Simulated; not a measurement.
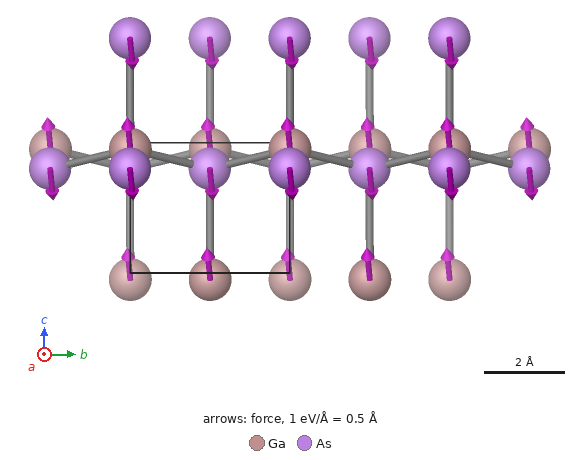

Starting geometry of crystalline GaAs (set up in P1) with the computed forces as purple arrows. Style: ball-and-stick. Shown: the conventional cell (2 times the calculation's cell), repeated 1 × 2 × 1 with one cell outlined, along the a axis. Lengths and directions refer to the drawn axes.

Case: all atoms moved at random, sigma 0.1 Å for each component; relaxed back.

Level of theory: DFT PBEsol, scalar-relativistic, plane waves, PAW. (plane-wave cutoff 420 eV; k-point mesh 8 × 8 × 8; occupations gaussian; smearing width 0.05 eV; no spin polarisation; cell and atoms relaxed; force threshold 0.01 eV/Å; at most 80 steps)

> Is this structure relaxed? If not, where do the atoms go?

It isn't relaxed: the largest force vector, on Ga atoms, is 1.96 eV/Å. The atoms end up moving mostly along the starting forces (cosine between the two patterns 0.95). The largest moves, 0.17 Å, are those of Ga and As atoms. By element the largest moves are As 0.17 Å, Ga 0.17 Å. The lattice vectors keep their values. Some distances before and after: As–Ga 2.780 → 2.450 Å, As–Ga 2.308 → 2.450 Å. Bond angles that change, for instance: As–Ga–As 119.5° → 109.5°, Ga–As–Ga 119.5° → 109.5°, Ga–As–Ga 99.5° → 109.5°. The space group (tolerance 0.01 Å) goes from P1 (No. 1) to F-43m (No. 216). The energy falls by 193 meV per atom in 3 accepted moves (4 points after the start). Largest force component: 1.8 eV/Å at the start, 0.00048 eV/Å at the end. The pressure goes from 2.48 to 0.03 GPa. At 1 point the geometry stayed and the basis and grid were re-selected for the new cell (energy shift of less than 0.05 meV per atom at most each time). The run took 2.2 min on 1 thread of Intel(R) Xeon(R) Platinum 8259CL CPU @ 2.50GHz (Skylake/Cascade Lake), with other jobs on the host, peak memory 0.57 GiB.
